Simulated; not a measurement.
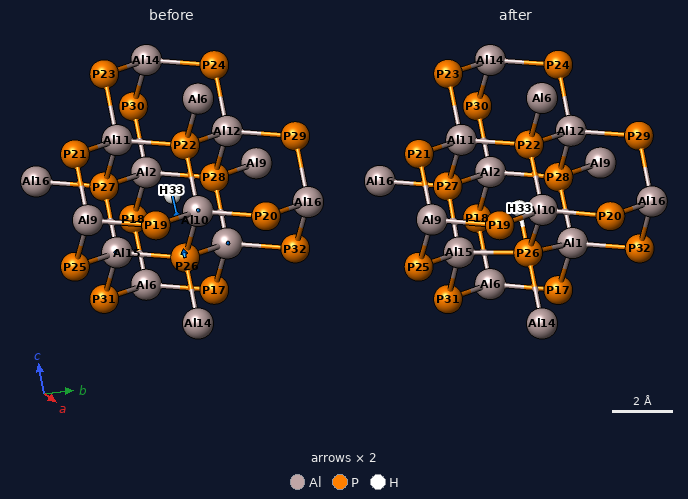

The structure of a defect cell of composition Al16P16H before (left) and after (right) a relaxation, at one scale. The blue arrows give the displacements, magnified 2 times.

The picture is a ball-and-stick view of the atoms within 5.8 Å of the atom that moves most (axes of the larger cell on standard axes (2 times the calculation's cell) (origin shifted)), seen slightly off an axis.

Case: H interstitial, charge +0, atoms relaxed.

These are results of DFT PBEsol, scalar-relativistic, plane waves, PAW, not measurements.

Input file:
```yaml
crystal:
  lattice:
    - [-5.4711284545, 5.4711284545, -5.4711284545]
    - [5.4711284545, -5.4711284545, -5.4711284545]
    - [-5.4711284545, -5.4711284545, 5.4711284545]
  atoms:
    - { symbol: Al, position: [0.5, 0.25, 0.25] }
    - { symbol: Al, position: [0.25, 0.25, 0.5] }
    - { symbol: Al, position: [0.0, 0.25, 0.75] }
    - { symbol: Al, position: [0.75, 0.0, 0.25] }
    - { symbol: Al, position: [0.75, 0.25, 0.0] }
    - { symbol: Al, position: [0.5, 0.0, 0.5] }
    - { symbol: Al, position: [0.25, 0.0, 0.75] }
    - { symbol: Al, position: [0.0, 0.75, 0.25] }
    - { symbol: Al, position: [1.0, 1.0, 1.0] }
    - { symbol: Al, position: [0.75, 0.75, 0.5] }
    - { symbol: Al, position: [0.5, 0.75, 0.75] }
    - { symbol: Al, position: [0.25, 0.5, 0.25] }
    - { symbol: Al, position: [0.25, 0.75, 0.0] }
    - { symbol: Al, position: [0.0, 0.5, 0.5] }
    - { symbol: Al, position: [0.75, 0.5, 0.75] }
    - { symbol: Al, position: [0.5, 0.5, 0.0] }
    - { symbol: P, position: [0.5, 0.0, 0.25] }
    - { symbol: P, position: [0.25, 0.0, 0.5] }
    - { symbol: P, position: [0.0, 0.0, 0.75] }
    - { symbol: P, position: [0.75, 0.75, 0.25] }
    - { symbol: P, position: [0.75, 0.0, 0.0] }
    - { symbol: P, position: [0.5, 0.75, 0.5] }
    - { symbol: P, position: [0.25, 0.75, 0.75] }
    - { symbol: P, position: [0.0, 0.5, 0.25] }
    - { symbol: P, position: [0.0, 0.75, 0.0] }
    - { symbol: P, position: [0.75, 0.5, 0.5] }
    - { symbol: P, position: [0.5, 0.5, 0.75] }
    - { symbol: P, position: [0.25, 0.25, 0.25] }
    - { symbol: P, position: [0.25, 0.5, 0.0] }
    - { symbol: P, position: [0.0, 0.25, 0.5] }
    - { symbol: P, position: [0.75, 0.25, 0.75] }
    - { symbol: P, position: [0.5, 0.25, 0.0] }
    - { symbol: H, position: [0.5069689114, 0.489401531, 0.4980817187], spin: 1.0 }
basis:
  ecutwfc: 420
  xc_grid: 2
kpoints:
  mp_grid: { grid: [2, 2, 2], shift: [0.5, 0.5, 0.5] }
hamiltonian:
  xc: pbesol
scf:
  occupations: { method: gaussian, width: 0.02 }
output:
  forces: true
  stress: false
  eigenvalues: true
  populations: true
  write_density: true
  write_potential: true
  elf: true
  volumetric_format: npy
magnetization:
  spin_polarized: true
relax:
  adjacent_minimum: "off"
  f_tol: 0.02
  max_steps: 60
```

Launched with:
```bash
dft run input.yaml --threads 4 --pin off --max-ram 10240MiB --backend cpu --events-out ev --progress --plain --runs-dir out
```

Describe what moved and what it gained.

Answer. The energy falls by 0.118 eV per cell of the calculation in 7 accepted moves (8 points after the start). The largest force component goes from 0.1 to 0.0035 eV/Å. The line search rejected the trial step at point 5 of the run, counted from 0. The atom that moves furthest is H33 (0.49 Å roughly along [1 0 −3]). Largest moves by element: H 0.49 Å, P 0.18 Å, Al 0.07 Å. The cell doesn't change. Among the contacts that change: P26–H33 2.265 → 1.604 Å, Al14–P26 2.369 → 2.545 Å, Al10–P26 2.369 → 2.386 Å, Al10–P19 2.369 → 2.358 Å. New near contacts form, among them: P26–H33 (2.27 → 1.60 Å). Among the angles between lasting bonds that change: P22–Al10–P26 109.5° → 104.1°, Al1–P26–Al14 109.5° → 105.4°, Al1–P26–Al10 109.5° → 113.2°. The run took 3.8 min on 4 threads of Arm Neoverse V2, with other jobs on the host, peak memory 1.6 GiB.
